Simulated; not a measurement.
Hf3N4

Input

```
crystal:
  lattice:
    - [1.7070709706, 0.9855778844, 8.44988224]
    - [-1.7070709706, 0.9855778844, 8.44988224]
    - [0.0, -1.9711557689, 8.44988224]
  atoms:
    - { symbol: Hf, position: [0.2459833308, 0.2459833308, 0.1740989753] }
    - { symbol: Hf, position: [0.8019395728, 0.8019395728, 0.7300552173] }
    - { symbol: Hf, position: [-0.0510698689, -0.0510698689, 0.1021397378] }
    - { symbol: "N", position: [0.6197769962, 0.6197769962, 0.62620373] }
    - { symbol: "N", position: [0.8899200599, 0.8899200599, 0.8233417382] }
    - { symbol: "N", position: [0.1544654879, 0.1544654879, 0.0878871662] }
    - { symbol: "N", position: [0.3759385146, 0.3759385146, 0.3823652484] }
basis:
  ecutwfc: 520.0
kpoints:
  mp_grid: { grid: [9, 9, 9] }
hamiltonian:
  xc: pbe
  pseudopotentials: { kind: paw, paw: { folder: soft_1 } }
scf:
  occupations: { method: gaussian, width: 0.05 }
output:
  forces: true
  stress: true
  eigenvalues: true
  write_density: true
  write_potential: true
  elf: true
  volumetric_format: npy
```

Run with:

```sh
dft run input.yaml --threads 2 --pin off --max-ram 4096MiB --backend cpu --events-out ev --progress --plain --runs-dir out
```

Below, planes, directions and counts refer to the conventional cell (a = 5.91 Å, b = 3.41 Å, c = 8.68 Å, α = 90.00°, β = 103.13°, γ = 90.00°).

Space group Cm; a point of a scan over the structure, not its minimum; a structure from a database of computed crystals, not necessarily the ambient phase; not relaxed (largest force 1.5 eV/Å); computed pressure about 3 GPa in this cell; PAW files of the earlier set (soft_1).

Level of theory: DFT PBE, scalar-relativistic, plane waves, PAW.

Core electrons are frozen (PAW), and the valence fields are smoothed inside the atomic spheres.

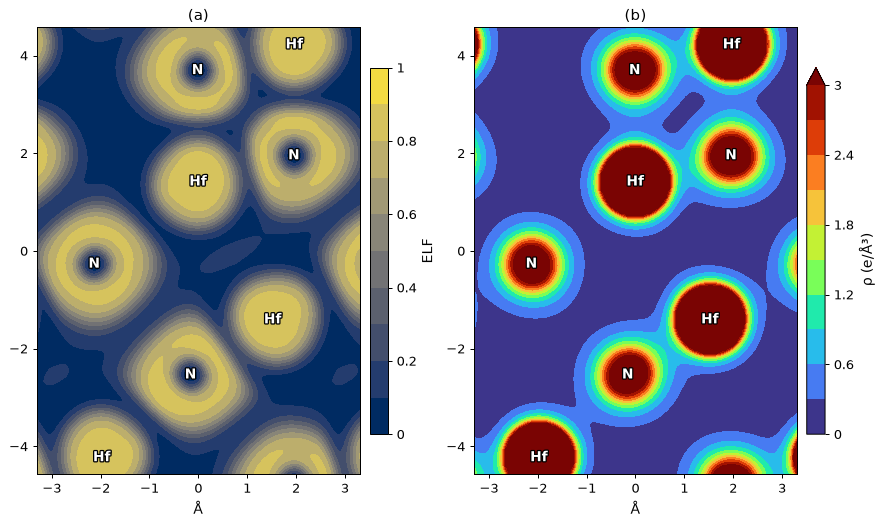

Figure 1. (a) ELF; (b) valence pseudo-density on the (010) plane of the conventional cell.

**Interpret the plot.**

- The plane passes through Hf and N nuclei.
- Hf–N (2.05 Å): ρ at the midpoint is about 0.82 e/Å³; the ELF peaks at about 0.80 in the valence shell of N, 0.6 Å from its nucleus, and is about 0.25 at the midpoint; no localised pair shows between them.
- Hf–Hf (3.21 Å): ρ at the midpoint is about 0.14 e/Å³; the ELF is about 0.15 at the midpoint: no shared electron pair shows on this line.
- Hf–N (2.28 Å): the density is about 0.5 e/Å³ at the midpoint; the ELF peaks at about 0.85 in the valence shell of N, 0.7 Å from its nucleus, and is about 0.20 at the midpoint (no shared electron pair shows on this line).
- Between the atoms the lowest density in this plane is 0.04 e/Å³.
- The features right at Hf lie inside the PAW spheres, where the map follows smoothed inner orbitals and isn't to be read closely.

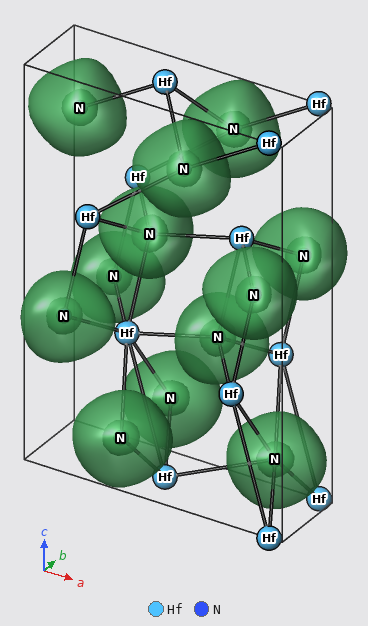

Figure 2. Isosurface of the electron localisation function at 0.6 (green), seen slightly off an axis. Only the valence region is drawn (cores and ρ < 0.01 e/Å³ removed). Sticks mark near contacts.

**Describe the localisation domains.**

The ELF exceeds this value in eight regions wrapped around N (the valence shell of each), counted in one cell of 14 atoms. Any copies at cell faces, edges or corners count once.


Hf–N (2.03 Å): the ELF peaks at about 0.80 in the valence shell of N, 0.6 Å from its nucleus, and drops to about 0.25 between the two atoms (no localised pair shows between them).

**Metal or insulator at this level of theory?**

It is gapped, with a Kohn–Sham gap of 1.5 eV on the k-point mesh, an upper bound to the gap of this method.

The PBE single point behind this (7 atoms in its input) took 3.8 min of wall time on 2 threads of Arm Neoverse N1, with a peak memory of 1.1 GiB. The host was shared with other jobs. The program was a development build.
